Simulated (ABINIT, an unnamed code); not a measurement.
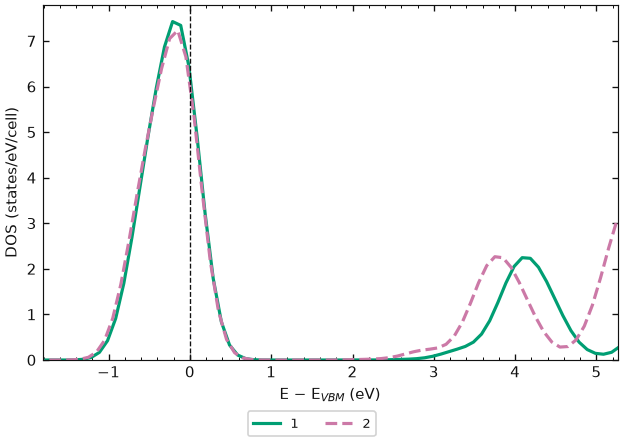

Total densities of states of antifluorite-type K$_{2}$S, space group Fm-3m, 3 atoms in the primitive cell (cubic a = 7.414 Å), by two methods on the same cell. The DOS curves are built from the levels of the k mesh with Gaussians 0.55 eV wide, which also blur the band edges; ripples of that width can come from the mesh. Each is counted from its own valence-band top.

Which curve is which? The methods: PBEsol (unnamed-code LAPW), r2SCAN (ABINIT).

1 is r2SCAN (ABINIT); 2 is PBEsol (unnamed-code LAPW). r2SCAN (ABINIT) gives a gap of 2.75 eV and PBEsol (unnamed-code LAPW) gives a gap of 2.27 eV.

Settings. r2SCAN (ABINIT): JTH PAW PBE v2.0, no spin polarisation, no spin-orbit coupling, 6×6×6 k mesh, 653 eV cutoff, Fermi-Dirac smearing of 0.05 eV (ABINIT). PBEsol (unnamed-code LAPW): all-electron LAPW, no spin polarisation, no spin-orbit coupling, 6×6×6 k mesh, Fermi-Dirac smearing of 0.05 eV (unnamed code).

Gaps are the smallest over all k points computed. The two runs differ in program as well. LDA, GGA and most meta-GGA functionals understate gaps. The cell is a database's computed one. r2SCAN (ABINIT): the PAW data sets were made with another functional.

Wall-clock times with 3 atoms in the input: PBEsol band structure in the unnamed code, 5 s on 2 threads of Intel Xeon Platinum 8375C (Ice Lake). Time covers all that its run computed. The hosts were shared with other jobs. The unnamed code was a development build.
